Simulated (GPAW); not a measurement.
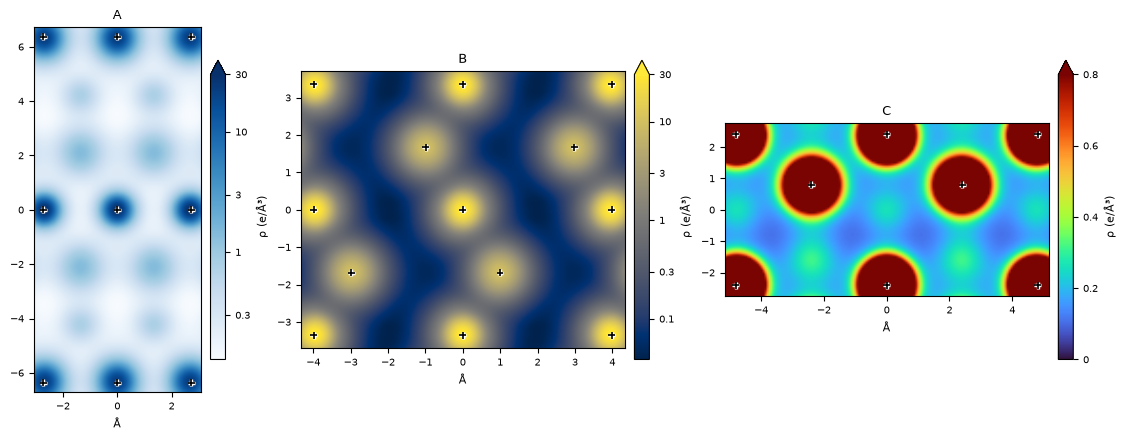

The valence charge density (pseudo) of 3 systems, each on a plane through atoms (crosses mark nuclei in the plane).

Theory: GPAW, Kohn-Sham DFT of a periodic cell, PBEsol, PAW data sets made by gpaw-setup for the functional.

System 1: CuPt, the (100) plane of the conventional cell. Space group R-3m; a cell that goes back to a database of computed crystals (as listed there, or changed since), not necessarily the ambient phase; computed pressure about −3 GPa in this cell.

```
CELL_PARAMETERS angstrom
2.72459 0.00000 0.00000
-1.36230 2.35957 0.00000
0.00000 0.00000 12.73336
ATOMIC_POSITIONS crystal
Pt 0.33333 0.66667 0.16667
Pt 0.00000 0.00000 0.50000
Pt 0.66667 0.33333 0.83333
Cu 0.00000 0.00000 0.00000
Cu 0.66667 0.33333 0.33333
Cu 0.33333 0.66667 0.66667
```

System 2: CuO, the (011) plane of the conventional cell. Space group Cccm; a cell that goes back to a database of computed crystals (as listed there, or changed since), not necessarily the ambient phase; computed pressure about −4 GPa in this cell.

```
CELL_PARAMETERS angstrom
3.98194 0.00000 0.00000
0.00000 4.30710 0.00000
0.00000 0.00000 5.15593
ATOMIC_POSITIONS crystal
Cu 0.25000 0.75000 0.50000
Cu 0.75000 0.25000 0.50000
Cu 0.25000 0.25000 0.00000
Cu 0.75000 0.75000 0.00000
O 0.00000 0.50000 0.75000
O 0.50000 0.00000 0.75000
O 0.00000 0.50000 0.25000
O 0.50000 0.00000 0.25000
```

System 3: AgRh, the (110) plane of the conventional cell. Space group P-6m2; a cell that goes back to a database of computed crystals (as listed there, or changed since), not necessarily the ambient phase; computed pressure about −10 GPa in this cell.

Match each panel to its system.

Panel A is system 1, CuPt: the plane holds Pt and Cu. Pt–Pt (2.72 Å): ρ is about 0.42 e/Å³ halfway. Panel B is system 2, CuO: the plane holds Cu and O. Cu–O (1.95 Å): the density is about 0.64 e/Å³ at the midpoint. Panel C is system 3, AgRh: the plane holds Ag and Rh. Ag–Rh (2.89 Å): the density is about 0.24 e/Å³ at the midpoint.

Run times: 3 timed runs behind this (PBEsol single point; inputs of 2 to 4 atoms) needed 44 s to 3.4 min of wall time each, on one thread of Arm Neoverse V1. The hosts were shared, so the times are rough.
